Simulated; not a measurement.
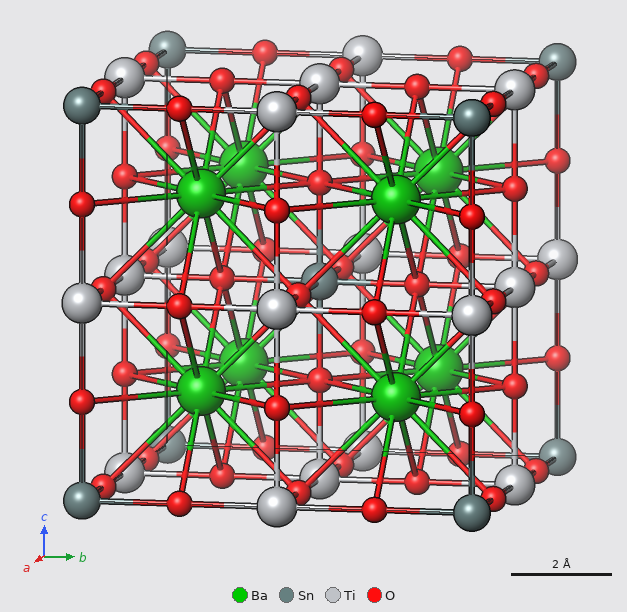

The figure gives a ball-and-stick picture of the atoms, viewed slightly off an axis. The conventional unit cell is outlined; an atom on or near a face, edge or corner is repeated at each equivalent position.

The composition is Ba$_{4}$Ti$_{3}$SnO$_{12}$.

Question: Which atoms are bonded to Sn?

Answer: Each Sn has six O in an octahedral arrangement at about 2.0 Å.

Question: What lies around Ba?

Answer: Twelve O in a cuboctahedral arrangement at about 2.8 Å.

Question: What extended units do the bonds make?

Answer: The bonds build a three-dimensional framework.

It derives from a structure as deposited in the Crystallography Open Database, repeated into a supercell with a point defect put in. Earlier steps of the study may have refined or changed the cell and positions. An electronic-structure calculation with the program was run on it.

At this level of theory the cell isn't at rest (compressed, at 7 GPa and force components up to 1.9 eV/Å), so its distances can differ from those at equilibrium, the more so the softer the solid.

Timing: the run behind this (20 atoms in its input) took 13 s of wall time on one thread of Arm Neoverse V2, with a peak memory of 0.71 GiB. The command was `dft run input.yaml --threads 1 --pin off --max-ram 3072MiB --backend cpu --events-out ev --progress --plain --runs-dir out`. The host was shared with other jobs. The program was a development build.
